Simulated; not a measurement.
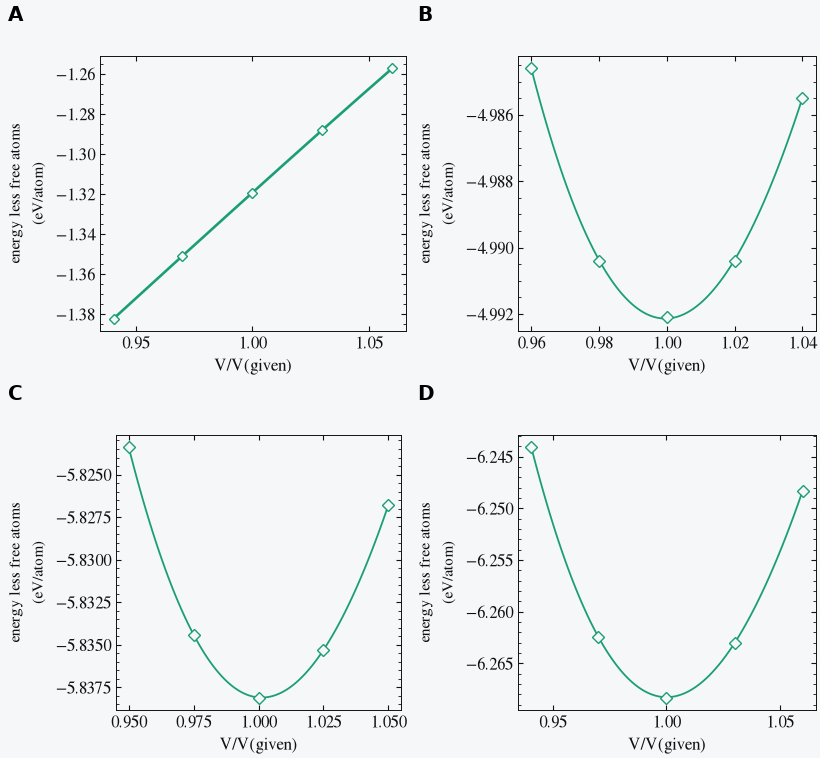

Each panel shows the energy less free atoms against V/V(given) for one of these solids: B, Im-3m (No. 229), 6.1 Å³/atom; HBr, Fmmm (No. 69), 23.7 Å³/atom; LaAs, F-43m (No. 216), 39.4 Å³/atom; TiAs, Pm-3m (No. 221), 16.3 Å³/atom.

Calculation: periodic Kohn-Sham DFT of a crystal at fixed atoms, scaled to the stated factor times the given cell; pressure positive in compression, energy less spherical unpolarised free atoms. Level: PBE.

**Which panel belongs to which solid?**

A is HBr (energy less free atoms from −1.3822 eV/atom to −1.2572 eV/atom); B is B (energy less free atoms from −4.9921 eV/atom to −4.9846 eV/atom, V0 6.141 Å³/atom, B0 230 GPa); C is LaAs (energy less free atoms from −5.8381 eV/atom to −5.8234 eV/atom, V0 39.46 Å³/atom, B0 41.8 GPa); D is TiAs (energy less free atoms from −6.2683 eV/atom to −6.2441 eV/atom, V0 16.31 Å³/atom, B0 121 GPa).

For HBr, limits of the calculation: the volumes run don't bracket the minimum of the energy, so any equilibrium value is extrapolated; the atomic fractions, and in a volume scan the shape, are frozen while scaling, which makes layered, chain and framework solids too stiff.

For LaAs, limits of the calculation: no spin-orbit coupling on heavy atoms.

Cost: 20 timed runs behind this took 2.8 to 47 s of wall time each (median 18 s), on one thread of various AMD EPYC and Arm Neoverse processors. Launch command: `dft run input.yaml --threads 1 --pin off --max-ram 2048MiB --backend cpu --events-out ev --progress --plain --runs-dir out`. The hosts were shared, so the times are rough. The program was a development build.
